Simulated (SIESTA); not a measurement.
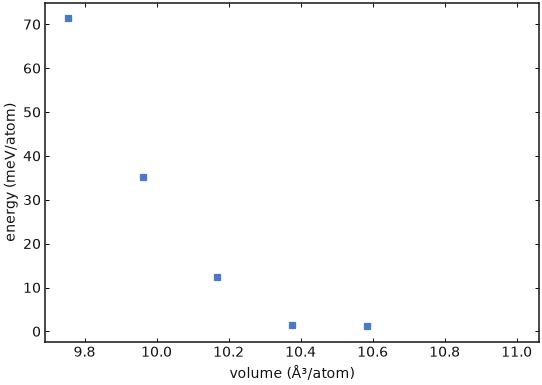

The figure shows the energy against volume for WC, space group P-6m2 (No. 187).

Cell as given: a = 2.906 Å, b = 2.907 Å, c = 2.837 Å, α = 90.00°, β = 90.00°, γ = 120.00°; 2 atoms.

Computed with SIESTA 5.4.2: DFT in numerical atomic orbitals with pseudopotentials, no spin polarisation; energies at scaled volumes of the given cell, shape and fractions fixed, counted from the fit's minimum, third-order Birch-Murnaghan fit. Level: PBE with D3(BJ).

- k mesh: 10×10×9
- occupations: Fermi–Dirac
- smearing width: 0.05 eV
- potentials: PseudoDojo 0.4 standard, converted to PSML, two zetas on semicore shells
- program settings: basis DZP, mesh cutoff 800 Ry

The points at volume 10.79 Å³/atom and 11.00 Å³/atom are left out of the plot. What values does the calculation give there?

```tsv
volume (Å³/atom)	energy (meV/atom)
10.79	10.54
11.00	28.71
```

Limits of the calculation: mulliken charges mean little with such far-reaching orbitals; short basis over semicore shells; the atomic fractions, and in a volume scan the shape, are frozen while scaling, which makes layered, chain and framework solids too stiff.

Cost: a run of the PBE+D3(BJ) equation of state behind this (2 atoms in its input) took 9.7 min of wall time on one thread of Intel Xeon at 2.7 GHz. The host was shared with other jobs.
